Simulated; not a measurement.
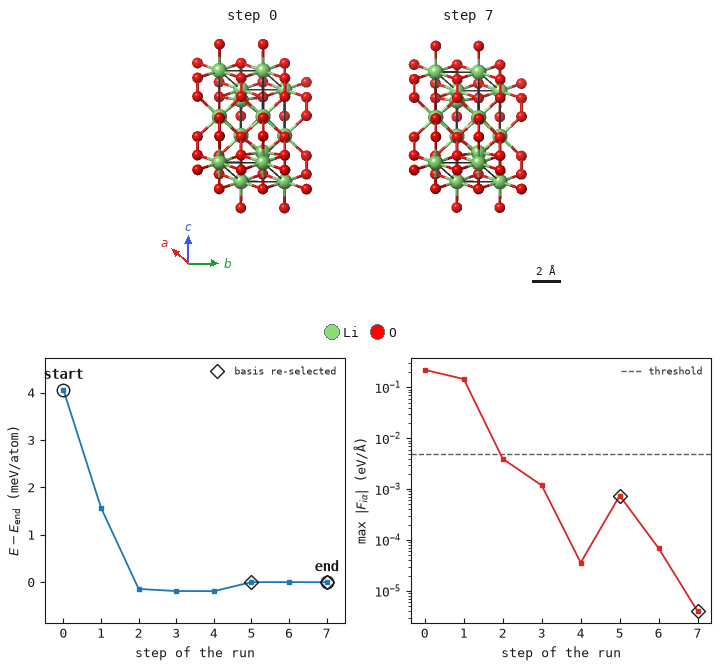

First and last geometry of a relaxation of solid LiO (built on the database structure type), with the history of the run. Style: ball-and-stick. Shown: the cell of the calculation, from a free direction.

All numbers below come from DFT, r2SCAN, plane waves, PAW. (plane-wave cutoff 500 eV; k-point mesh 12 × 12 × 4; occupations fermi dirac; smearing width 0.02 eV; no spin polarisation; cell and atoms relaxed; force threshold 0.005 eV/Å)

Q: Did the run converge, and what did it change?

A: It converged. No atom moves by more than 0.005 Å relative to the cell. The volume changes by −4.2 %, with a = b 3.160 → 3.112 Å (−1.5 %), c 7.690 → 7.595 Å (−1.2 %). Near-neighbour distances that change, for instance: Li–O 2.157 → 2.125 Å, Li–O 1.981 → 1.952 Å, O–O 1.543 → 1.528 Å. The space group stays P6_3/mmc (No. 194). Over 5 accepted moves (7 points after the start) the energy falls by 4.1 meV per atom. Largest force component: 0.22 eV/Å at the start, under 0.0001 eV/Å at the end. Pressure: −3.69 GPa at the start and 0.00 GPa at the end. The SCF was repeated twice at an unchanged geometry on a basis and grid sized afresh for the cell, which shifted the energy by 0.2 meV per atom at most. The run took 18 s on 4 threads of Arm Neoverse V1, on a shared host, peak memory 0.58 GiB.

```tsv
step	E − E(0), meV/atom	largest force component, eV/Å	pressure, GPa	volume, Å³/atom	note
0	0.00	0.2207	-3.69	8.315	
1	-2.49	0.1453	-2.37	8.175	
2	-4.20	0.0039	0.23	7.941	
3	-4.24	0.0012	0.02	7.958	
4	-4.25	0.0000	0.00	7.960	
5	-4.06	0.0007	0.02	7.960	same geometry, new basis
6	-4.05	0.0001	0.00	7.962	
7	-4.06	0.0000	0.00	7.962	same geometry, new basis
```
